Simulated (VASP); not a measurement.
System: zincblende GaAs, space group F-43m, 2 atoms in the primitive cell.

```xyz
2
Lattice="0.0000 2.8466 2.8466 2.8466 0.0000 2.8466 2.8466 2.8466 0.0000" Properties=species:S:1:pos:R:3 pbc="T T T"
Ga    0.0000    0.0000    0.0000
As    4.2699    4.2699    4.2699
```

VASP; PBEsol, VASP PAW PBE potentials, release 64 (Ga_d, As), no spin polarisation, no spin-orbit coupling, 3×3×3 k mesh, 520 eV cutoff.

What will the band structure look like? The path is Γ–X–W–K–Γ–L–U–W–L–K|U–X.

A semiconductor. The gap along this path is 0.27 eV and direct: both edges lie at Γ. Three bands meet at the valence-band top at Γ: it is triply degenerate (spin aside). The direct gaps are 0.27 eV at Γ, 4.06 eV at U and 1.95 eV at L.

The k mesh is coarse (spacing up to 0.64 Å⁻¹), so the values aren't converged. The PAW data sets were made with another functional. Spin-orbit coupling is left out, which matters for As. LDA, GGA and most meta-GGA functionals understate gaps. The cell was derived from a database entry in an earlier step, so it needn't be the measured one.

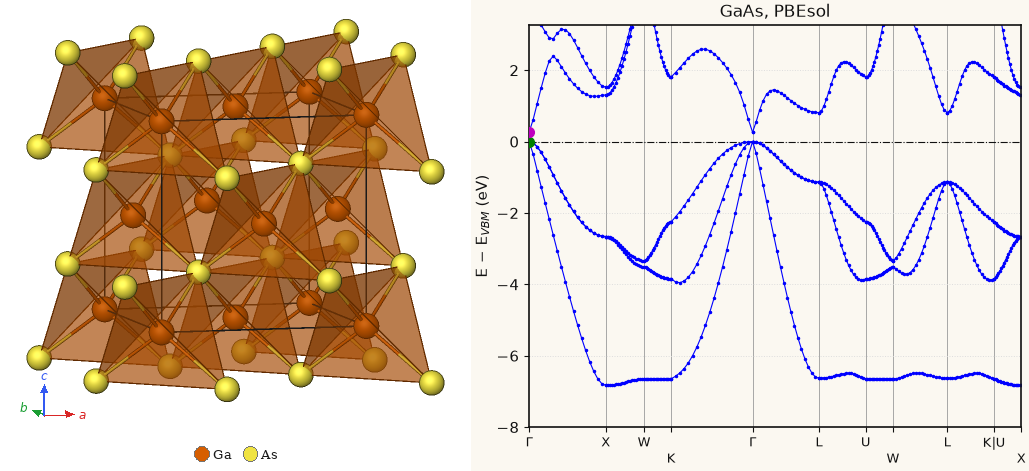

Band structure, beside the structure. Energies are counted from the top of the valence band.

Timing: the PBEsol band structure behind this (2 atoms in its input) needed 49 s of wall time on one MPI rank of Intel Xeon Platinum 8488C (Sapphire Rapids). The command was `mpirun -np 1 vasp_std > vasp.out`. The host was shared, so the time is rough.
